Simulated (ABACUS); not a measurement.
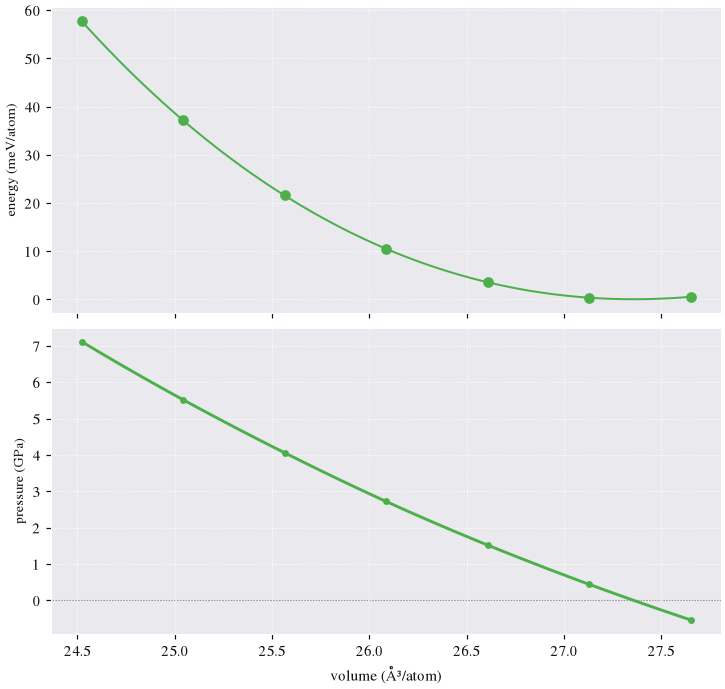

The picture above shows the energy and pressure against volume for PbS, space group Fm-3m (No. 225).

Cell as given: a = 4.194 Å, b = 4.194 Å, c = 4.194 Å, α = 60.00°, β = 60.00°, γ = 60.00°; 2 atoms.

How it was computed, with ABACUS 3.10.1: DFT in plane waves or numerical atomic orbitals with pseudopotentials, no spin polarisation; energies at scaled volumes of the given cell, shape and fractions fixed, counted from the fit's minimum, third-order Birch-Murnaghan fit. Level: B86bPBE.

- k mesh: 6×6×6
- occupations: Fermi–Dirac
- smearing width: 0.05 eV
- potentials: PseudoDojo NC SR 0.4.1 PBE standard
- wave cutoff: 857.2 eV
- density cutoff: 3429 eV
- program settings: basis pw

Give the values behind the plot as a table.

| volume (Å³/atom) | energy (meV/atom) | pressure (GPa) |
| --- | --- | --- |
| 24.52 | 57.80 | 7.12 |
| 25.04 | 37.19 | 5.52 |
| 25.56 | 21.56 | 4.06 |
| 26.09 | 10.48 | 2.72 |
| 26.61 | 3.53 | 1.52 |
| 27.13 | 0.33 | 0.44 |
| 27.65 | 0.50 | −0.54 |

Limits of the calculation: spin-orbit coupling left out, heavy elements.

Cost: 8 timed runs behind this (B86bPBE equation of state; inputs of 2 atoms) took 3.5 to 28 s of wall time each (median 4.4 s), on 4 MPI ranks of Intel Xeon Platinum 8488C (Sapphire Rapids). Launch command: `OMP_NUM_THREADS=1 mpirun -np 4 abacus > log`. The hosts were shared with other jobs, which can slow a run.
